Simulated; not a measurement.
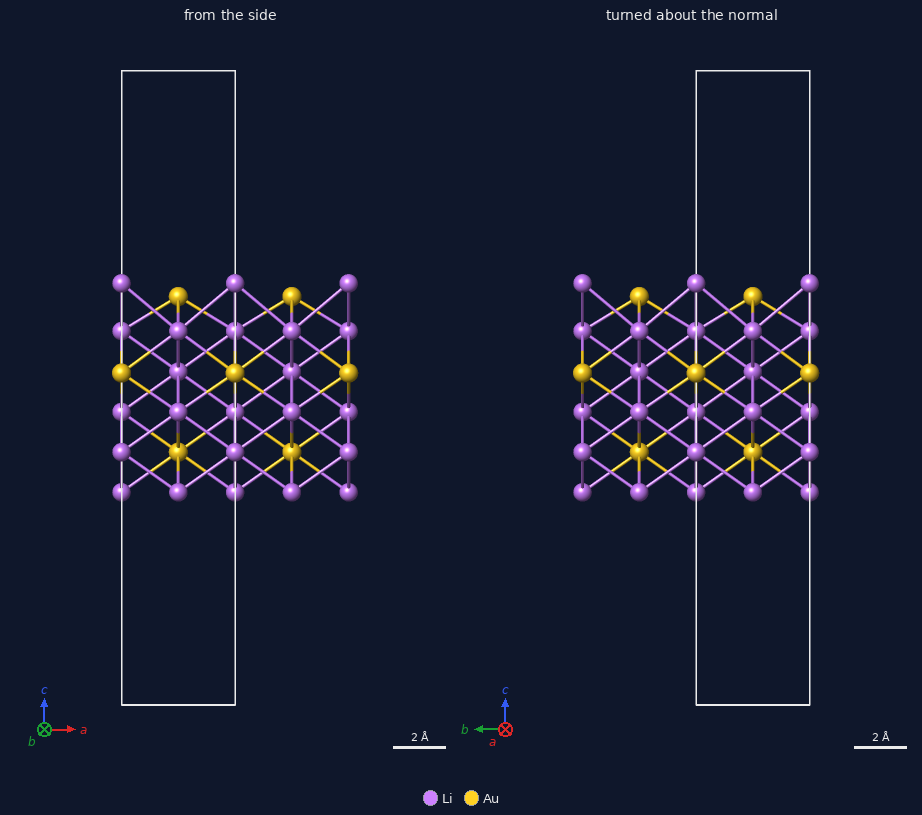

A ball-and-stick picture of a periodic slab, seen from the side and turned about the normal. The surface normal points up in side views; the box is the simulation cell. 2×2 cells are drawn in the plane, with atoms at the edges repeated.

The cell holds 9 Li, 3 Au. The slab was cut from bulk Li3Au (Fm-3m).

**Read the thickness off the scale bar.**

About 8 Å from the lowest to the highest atom, with about 17 Å of vacuum to the next image.

**Index the surface.**

(1 0 0).

Results below were computed with DFT PBE, scalar-relativistic, plane waves, PAW; the settings were plane-wave cutoff 420 eV, a 7×7×1 grid in reciprocal space, Gaussian smearing of 0.1 eV, no spin polarisation.

**Estimate the work function for the two faces.**

3.25 eV at the top and 3.03 eV at the bottom.

Source of the structure: a structure based on an entry of the Crystallography Open Database, from which, or from its relaxed cell, a slab was cut. The atoms were relaxed in a fixed cell with DFT PBE, scalar-relativistic, plane waves, PAW, but for six held in place.

A run of the PBE relaxation behind this (12 atoms in its input) took 1.9 min (wall time) on one thread (processor not recorded). The program was a development build.
